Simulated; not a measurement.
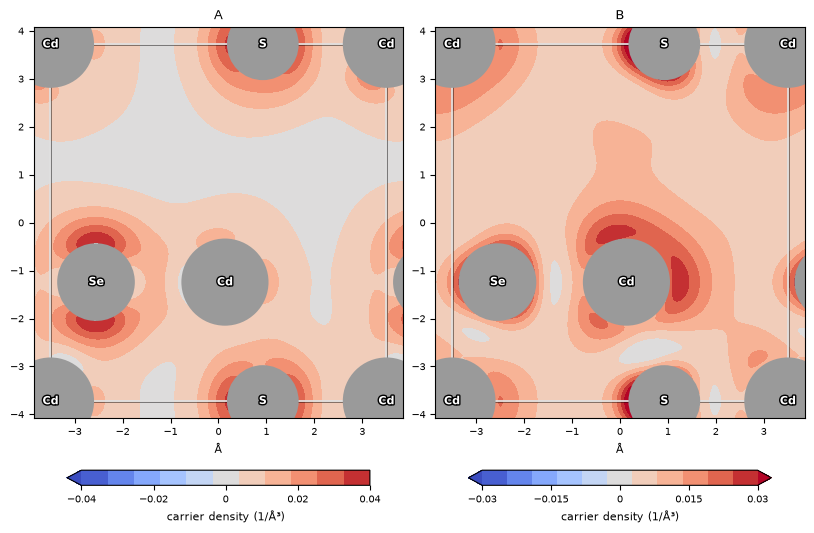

Cd2SeS, doped once with holes and once with electrons (0.5 e in the calculation's cell of 4 atoms, uniform background, atoms fixed). Each panel shows the carrier's density (positive where it sits) on the (110) plane of the conventional cell; grey discs cover the cores. Cores are masked to 0.9 Å (Cd), 0.8 Å (Se) and 0.7 Å (S). This is very heavy doping.

Space group P3m1; the calculation finds a residual pressure of about −3 GPa at this fixed cell. The cell comes from a database of computed structures, not from a measurement.

The calculation used an electronic-structure code, DFT PBEsol, scalar-relativistic, plane waves, PAW.

Question: Which panel shows the hole and which the electron?

Answer: A is the hole: outside the cores it is densest at the edge of the masked core of Se; it divides as Se about 40 %, Cd about 30 % and S about 30 %. B is the electron: outside the cores it is densest at the edge of the masked core of S; it divides as Cd about 45 %, Se about 25 % and S about 25 %. Shares are sums over atomic cells sized by the Bader volumes, which fill 40 % (Cd), 30 % (Se) and 30 % (S) of the cell, so only an excess over these marks a preference; they are shares of the net change, screening included, and the band-edge orbitals themselves can be more concentrated.

Run times: 75 s (hole) and 81 s (electron), on 1 thread of Arm Neoverse N1, on a shared host.
